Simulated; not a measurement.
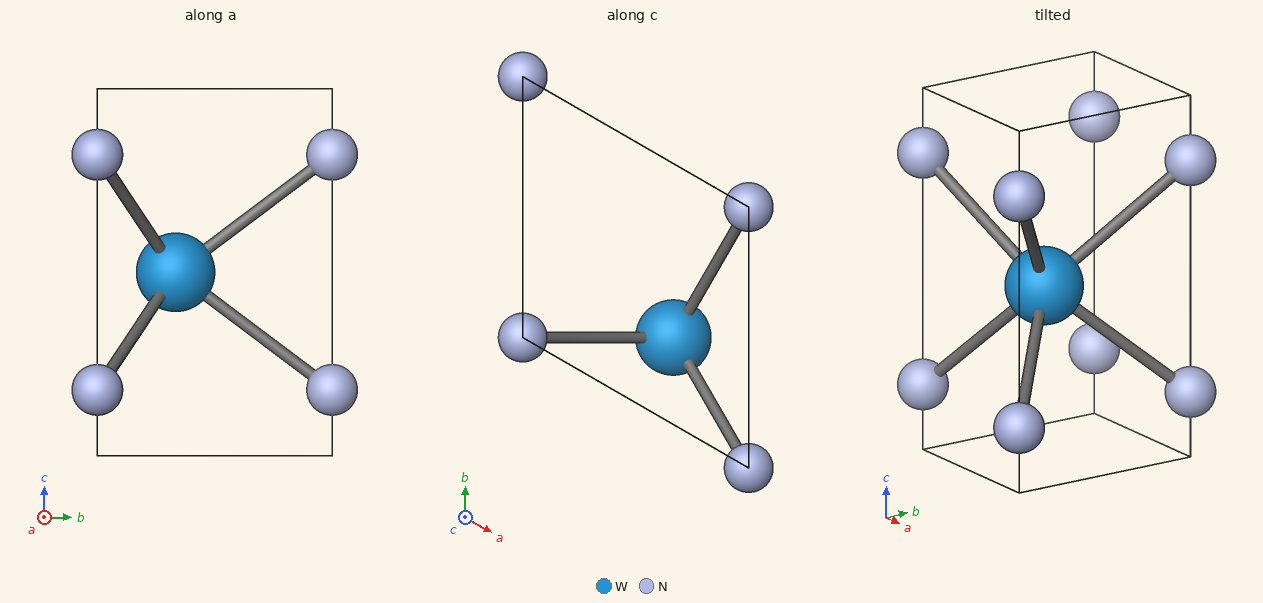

Drawn in the ball-and-stick manner and seen along the a axis, along the c axis and slightly off an axis. The conventional unit cell is drawn as a box.

Size of the cell: a = 2.853 Å, b = 2.853 Å, c = 3.866 Å, α = 90.00°, β = 90.00°, γ = 120.00°.

Pairs joined by sticks: N–N up to 1.65 Å, N–W up to 2.60 Å, W–W up to 2.98 Å (cut-off distances).

**Work out the formula from the picture.**

WN2. The cell holds 1 W, 2 N, counting shared atoms by their share.

**Space group?**

P-6m2 (No. 187), with W on 1f and N on 2g.

**Is the bonded network molecular, chain-like, layered or three-dimensional?**

The bonds build a three-dimensional framework.

The cell started as a structure listed in the Materials Project. It was relaxed at fixed volume with DFT PBE, scalar-relativistic, plane waves, PAW.

At this level of theory the cell isn't at rest (compressed, at 24 GPa), so its distances can differ from those at equilibrium, the more so the softer the solid.

The PBE fixed-volume relaxation behind this (3 atoms in its input) needed 38 s on one thread of Arm Neoverse V1, with a peak memory of 0.34 GiB. The host was shared, so the time is rough. The program was a development build.
